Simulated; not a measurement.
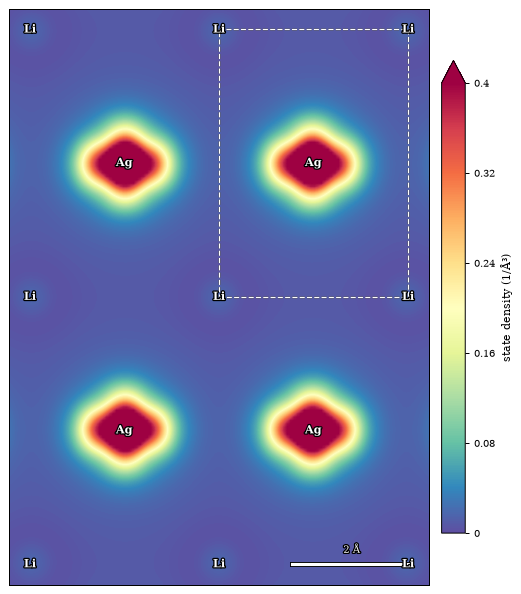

Figure. LiAg. Density of the Kohn–Sham states from −4.1 to −2.1 eV about the Fermi level (the middle third of the occupied valence band), scaled to one electron a cell: a map on the (011̄) plane of the conventional cell.

Space group Pm-3m.

Theory: DFT PBE, scalar-relativistic, plane waves, PAW.

In a PAW calculation such maps are meaningful between the atoms, not at the nuclei.

The calculation's input:

```
crystal:
  lattice:
    - [3.168, 0.0, 0.0]
    - [0.0, 3.168, 0.0]
    - [0.0, 0.0, 3.168]
  atoms:
    - { symbol: Li, position: [0.0, 0.0, 0.0] }
    - { symbol: Ag, position: [0.5, 0.5, 0.5] }
basis:
  ecutwfc: 500
  fft_grid_basis: typed
kpoints:
  mp_grid: { grid: [10, 10, 10] }
hamiltonian:
  xc: pbe
scf:
  occupations: { method: gaussian, width: 0.05 }
  n_extra_bands: 6
output:
  forces: true
  stress: false
  eigenvalues: true
  bader: false
  write_density: false
  volumetric_format: npy
  band_densities:
    - { e_range: [-0.25, 0.25] }
    - { e_range: [-1.2, 0.0] }
    - { e_range: [0.0, 1.2] }
    - { e_range: [-6.24, -4.14] }
    - { e_range: [-4.14, -2.07] }
  dos:
    e_range: [-30, 8]
    de: 0.02
    method: { smearing: { sigma: 0.03, scheme: gaussian } }
    projected: { site_lists: { Ag: [Ag], Li: [Li] } }
checkpoint:
  read: start.run
  write: ck
  compress: false
  write_wavefunctions: false
  write_every: 100000
```

Launched as:

```sh
dft run input.yaml --threads 1 --pin off --max-ram 2560MiB --backend cpu --events-out ev --progress --plain --runs-dir out
```

The picture shows the conventional cell (a = 3.17 Å, b = 3.17 Å, c = 3.17 Å, α = 90.00°, β = 90.00°, γ = 90.00°).

Describe these states.

Löwdin projections on the PAW files' atomic orbitals give Ag 4d (70 %), Ag 5s (15 %) and Li 2s (10 %).
In space (atomic cells sized by Bader volumes) the density divides as Ag over 95 % and Li little.

Of two timed runs behind this (inputs of 2 atoms), the shorter took 2.4 s of wall time and the longer 17 s, on one thread of Intel Xeon Platinum 8259CL (Skylake/Cascade Lake). The hosts were shared with other jobs. The program was a development build.
